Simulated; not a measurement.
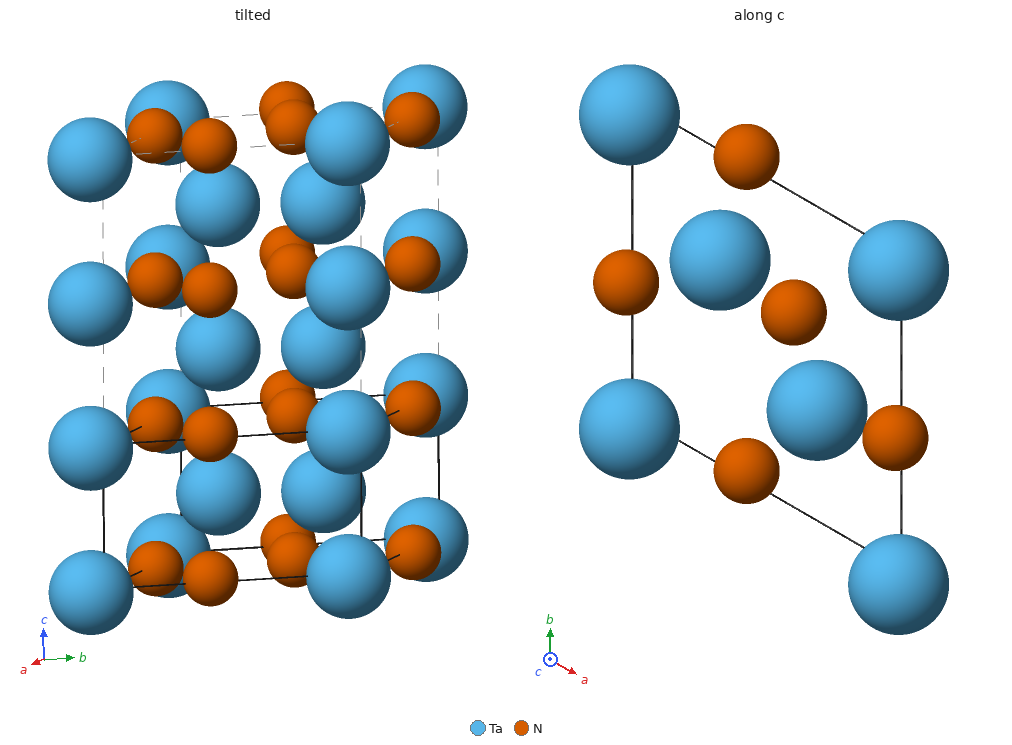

Structure drawing (spheres-only), viewed slightly off an axis and along the c axis. The picture spans 1×1×3 cells, one simulation cell being drawn with solid lines.

The input file of the run:
```yaml
crystal:
  lattice:
    - [5.29385822, -0.0160725661, 0.0236577723]
    - [-2.6608483605, 4.6421361436, 0.0641518306]
    - [0.0132291738, 0.0490604614, 2.9579873034]
  atoms:
    - { symbol: Ta, position: [0.3255875738, 0.6500561737, 0.4354727032] }
    - { symbol: Ta, position: [0.685958569, 0.3506261321, 0.5447869937] }
    - { symbol: Ta, position: [-0.0113068316, -0.0539361349, -0.0217759122] }
    - { symbol: "N", position: [0.4240584424, 0.0278774189, -0.0090555684] }
    - { symbol: "N", position: [0.599263064, 0.6190380984, 0.0301657216] }
    - { symbol: "N", position: [-0.0235608177, 0.4063383118, 0.0204060621] }
basis:
  ecutwfc: 420
kpoints:
  mp_grid: { grid: [12, 12, 12] }
hamiltonian:
  xc: pbesol
scf:
  occupations: { method: gaussian, width: 0.15 }
output:
  forces: true
  stress: true
  eigenvalues: true
```
Run as:
```sh
dft run input.yaml --threads 2 --pin off --max-ram 5120MiB --backend cpu --events-out ev --progress --plain --runs-dir out
```

Computational set-up: DFT PBEsol, scalar-relativistic, plane waves, PAW, cutoff 420 eV, k-grid 12×12×12, Gaussian smearing of 0.15 eV, no spin polarisation.

What does the calculation say: metal or gapped?

Answer. No gap: in this calculation bands cross the Fermi level.

How far is the cell from zero pressure?

Answer. The computed pressure is -6.7 GPa (stretched: it would shrink). The stress isn't hydrostatic: its largest component is 12.6 GPa in size.

The initial geometry was a structure as deposited in the Crystallography Open Database. The cell was then strained or its atoms displaced on purpose. The program was used for an electronic-structure calculation on it.

At this level of theory the run's own cell isn't at rest (stretched, at -7 GPa and forces up to 4.9 eV/Å), so its distances can differ from those at equilibrium, the more so the softer the solid.

The PBEsol single point behind this (6 atoms in its input) took 83 s of wall time on 2 threads of Intel Xeon Platinum 8259CL (Skylake/Cascade Lake), with a peak memory of 1.6 GiB. The host was shared with other jobs. The program was a development build.
